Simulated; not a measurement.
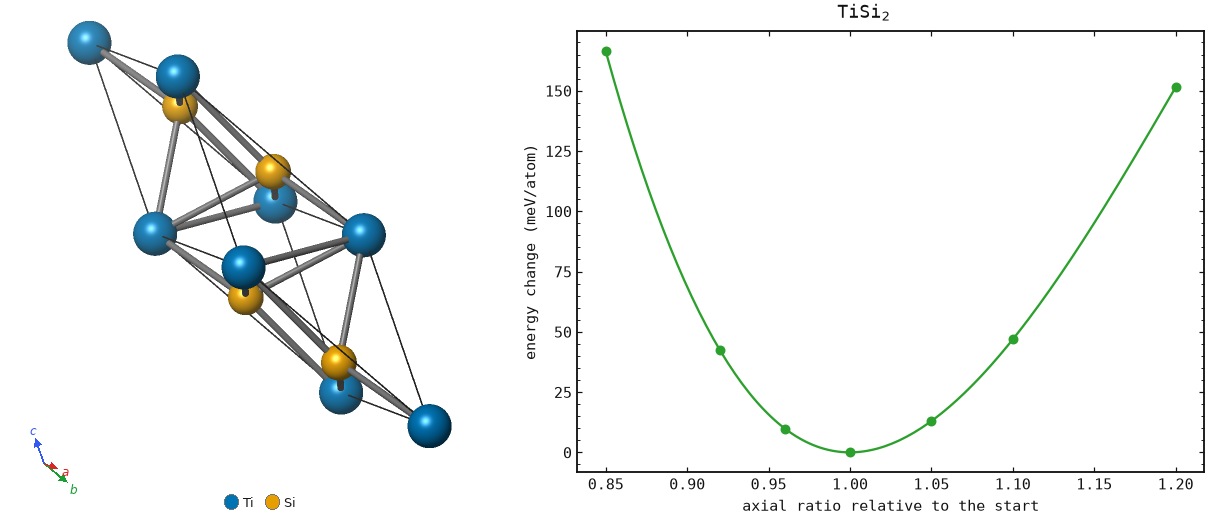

The figure shows the energy change against relative axial ratio for TiSi₂, space group Immm (No. 71). The cell is drawn beside the plot.

Starting cell:
```yaml
crystal:
  lattice:
    - [-1.46704, 1.69434, 4.16747]
    - [1.46704, -1.69434, 4.16747]
    - [1.46704, 1.69434, -4.16747]
  atoms:
    - { symbol: Ti, position: [0.00000, 0.00000, 0.00000] }
    - { symbol: Si, position: [0.33038, 0.33038, 0.00000] }
    - { symbol: Si, position: [0.66962, 0.66962, 0.00000] }
```

Method: deformation of a crystal at fixed volume, lengths along the axis scaled against those across it, fractional coordinates fixed, by plane-wave density functional theory with PAW datasets, free energies less that of the undisturbed cell, pressure positive in compression; scalar-relativistic. Level: PBEsol, no spin polarisation.

- wave cutoff: 420 eV
- k mesh: 24×24×24
- occupations: Gaussian
- smearing width: 0.15 eV
- k shift: (0, 0, 0) (mesh steps)
- start: relaxed
- path: axial
- axis direction: (0, 0, 1) (Cartesian unit vector)

From this curve and the settings, what does the calculation give for the pressure at the same points?

The pressure goes from 5.073 GPa at relative axial ratio 0.85 to 1.580 GPa at 1.20, not monotonically, with a low of −0.055 GPa at 1.05.

```
axial ratio relative to the start  pressure (GPa)
                             0.85           5.073
                             0.92           1.528
                             0.96           0.499
                             1.00           0.009
                             1.05          -0.055
                             1.10           0.294
                             1.20           1.580
```

Keep in mind: the atomic fractions, and in a volume scan the shape, are frozen while scaling, which makes layered, chain and framework solids too stiff.

Run times: 7 of the runs behind this (PBEsol single point; inputs of 3 atoms) took 65 s to 1.7 min of wall time each (median 71 s), on one thread of Arm Neoverse V1. Launch command: `dft run input.yaml --threads 1 --pin off --max-ram 2560MiB --backend cpu --events-out ev --progress --plain --runs-dir out`. The hosts were shared, and the program was a development build.
